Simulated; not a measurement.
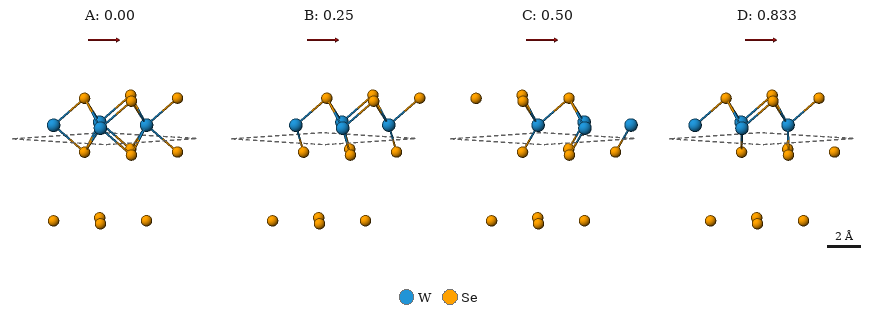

A scan of a crystal of WSe₂ (P6_3/mmc): the crystal above a cut along the (0 0 1) plane of the conventional cell (between a plane of Se below and one of W above, 1.68 Å apart) is slid rigidly by fractions of an in-plane lattice vector 5.75 Å long (a generalised stacking fault). One cut stands in each cell, which starts 15.3 Å high; nothing is relaxed, and the dashed outline marks the cut, the arrow on top the direction of slip. A ball-and-stick model of the layers on both sides of the cut, seen from the side, nearly along the cut plane.

Computed with DFT PBE, scalar-relativistic, plane waves, PAW. Set-up: plane-wave cutoff 420 eV; k-point mesh 9 × 9 × 2; occupations gaussian; smearing width 0.05 eV; no spin polarisation. Energies (free energies at the smearing named) are counted from the relaxed crystal.

**Order these geometries by energy, lowest first.**

Lowest first: A (the slip 0.00, 0 mJ/m²), D (the slip 0.833, 3083 mJ/m²), C (the slip 0.50, 8207 mJ/m²), B (the slip 0.25, 16254 mJ/m²). Over the whole scan: the curve starts and ends at zero, since a full lattice vector restores the crystal. Its highest computed point is 21089 mJ/m² at slip 0.333. The local minimum at 0.667 (1316 mJ/m²) is a metastable fault on this line; the lower of the two humps that part it from the perfect crystal is 3083 mJ/m² high. The path isn't symmetric about half-way. Relaxation across the fault would lower the values. The band gap on the mesh, 1.53 eV in the reference, closes at 0.583, 0.667, 0.75, 0.833.

Limits of the set-up: without a dispersion correction the spacing of layers or molecules that only dispersion holds together is unreliable.

Cost: 12 of the runs behind this (PBE single point; inputs of 6 atoms) took 5.6 to 27 s of wall time each (median 19 s), on 2 threads of Intel Xeon at 2.7 GHz. Launch command: `dft run input.yaml --threads 2 --pin off --max-ram 5120MiB --backend cpu --events-out ev --progress --plain --runs-dir out`. The hosts were shared, so the times are rough. The program was a development build.
